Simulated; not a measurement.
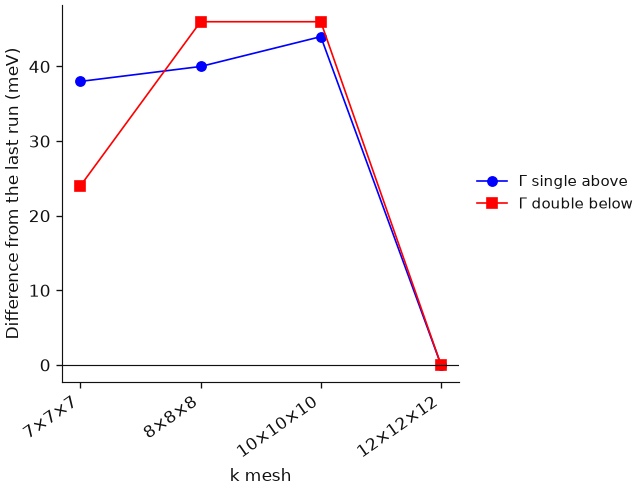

Levels of fluorite-type PtIn₂, space group Fm-3m, 3 atoms in the primitive cell (cubic a = 6.364 Å), a metal, as the k mesh is raised at fixed smearing. Each is counted from the Fermi level of its run and named by k point, degeneracy (spin aside) and its side in the last run. Method: PBE, NC, no spin polarisation, no spin-orbit coupling, 1143 eV cutoff, Methfessel-Paxton smearing of 0.05 eV.

> How do these levels converge with the mesh?

They move together: their mean lies up to 45 meV from that of the last run, and each level follows the mean within 7 meV. So it is mostly the Fermi level that moves: it is fixed by counting states on the mesh. The last step, from 10×10×10 to 12×12×12, still moves them by up to 46 meV.

| k mesh | Γ single above (eV) | Γ double below (eV) |
| --- | --- | --- |
| 7×7×7 | 1.033 | −2.908 |
| 8×8×8 | 1.035 | −2.886 |
| 10×10×10 | 1.039 | −2.886 |
| 12×12×12 | 0.995 | −2.932 |

Spin-orbit coupling is left out, which matters for Pt and In.

Run times: 4 timed runs behind this took 3.7 to 13 s of wall time each, on 2 threads of Arm Neoverse V2. Launch command: `dft run input.yaml --threads 2 --pin off --max-ram 5632MiB --backend cpu --events-out ev --progress --plain --runs-dir out`. The hosts were shared, so the times are rough. The program was a development build.
